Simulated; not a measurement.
Take the following structure.

```
Fe N
1.0
     4.13391    0.00000    0.00000
     0.00000    4.13391    0.00000
     0.00000    0.00000    4.13391
Fe N
4 4
Direct
  0.00000 0.00000 0.00000
  0.00000 0.50000 0.50000
  0.50000 0.00000 0.50000
  0.50000 0.50000 0.00000
  0.25000 0.25000 0.25000
  0.25000 0.75000 0.75000
  0.75000 0.25000 0.75000
  0.75000 0.75000 0.25000
```

Interpret the file: composition, symmetry and coordination.

This is FeN. It is face-centred cubic, space group F-43m (No. 216). Type of structure: zinc blende (sphalerite type). It has 8 atoms to the cell (4 Fe, 4 N). The polyhedra are FeN4 tetrahedra; they share corners. Each Fe atom is coordinated by four N in a tetrahedral arrangement at 1.79 Å. Each N has four Fe in a tetrahedral arrangement at 1.79 Å. The bonds build a three-dimensional framework.

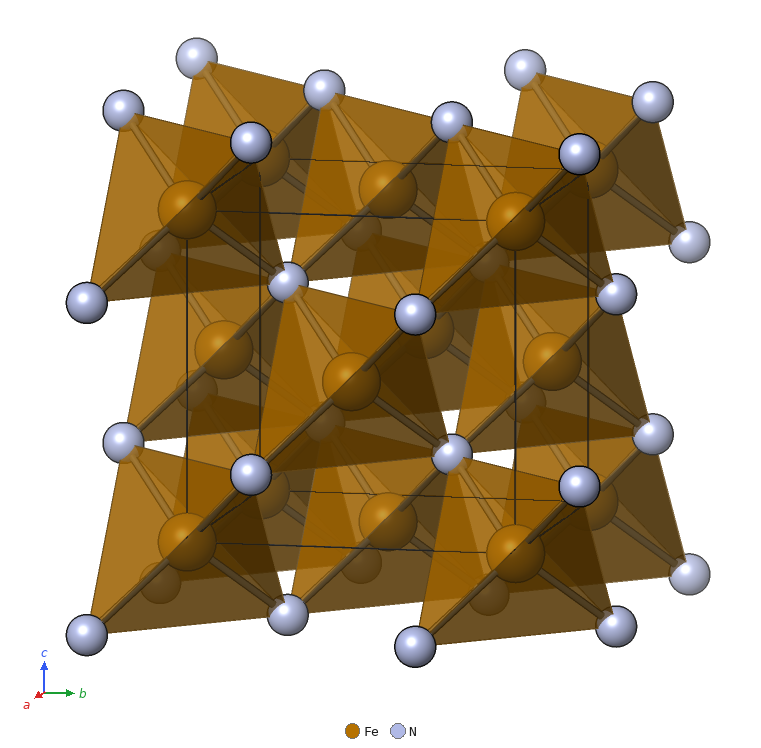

Figure: polyhedral view slightly off an axis. Lines trace the edges of the conventional unit cell. Some atoms of the next cells are drawn as well.

Its origin is a structure as deposited in the Crystallography Open Database. It was relaxed with the program, DFT PBE, scalar-relativistic, plane waves, PAW under a constraint or pressure on the cell, so some stress remains.

At this level of theory the cell isn't at rest (compressed, at 20 GPa), so its distances can differ from those at equilibrium, the more so the softer the solid.

Timing: the run behind this (2 atoms in its input) took 17 s on one thread (processor not recorded). The program was a development build.
